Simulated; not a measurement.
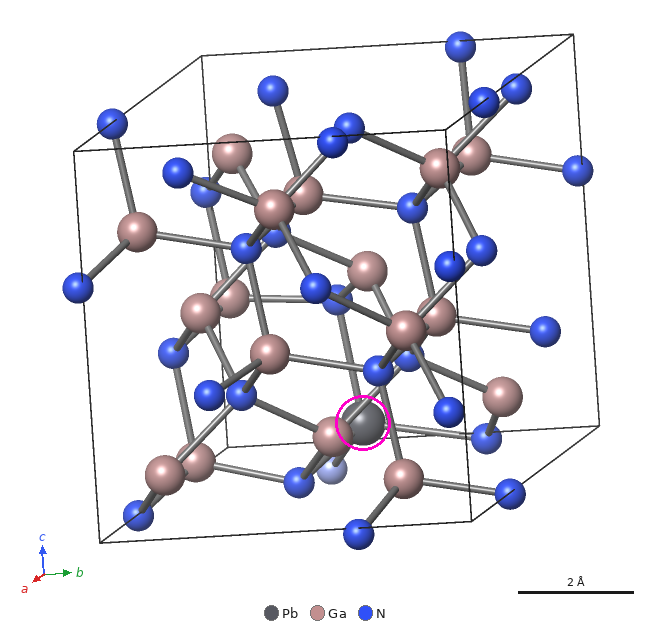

A ball-and-stick rendering, viewed slightly off an axis. The box is the simulation cell; atoms on or close to its faces, edges and corners are drawn wherever they repeat. The neighbours of the ringed atom that lie outside the box are added in fainter colours.

Pairs joined by sticks: Ga–N up to 2.43 Å, N–Pb up to 2.82 Å (cut-off distances).

The composition is Ga17PbN18.

Describe the coordination of Ga.

Four N in a distorted tetrahedral arrangement at about 1.9 to 2.0 Å.

Look at the ringed atom: what is it and what does it bond to?

It is the only lead atom in the cell, bonded to four N in a tetrahedral arrangement at about 2.2 Å.

How do the bonded atoms link up through the crystal?

The bonds build a three-dimensional framework.

Its origin is a structure listed in the Materials Project, repeated into a supercell with a point defect put in. The atoms were relaxed in a fixed cell with DFT PBEsol, scalar-relativistic, plane waves, PAW.

Time and hardware: the PBEsol relaxation behind this (36 atoms in its input) needed 3.3 min on 8 threads of Arm Neoverse V1, with a peak memory of 1.8 GiB. The host was shared, so the time is rough. The program was a development build.
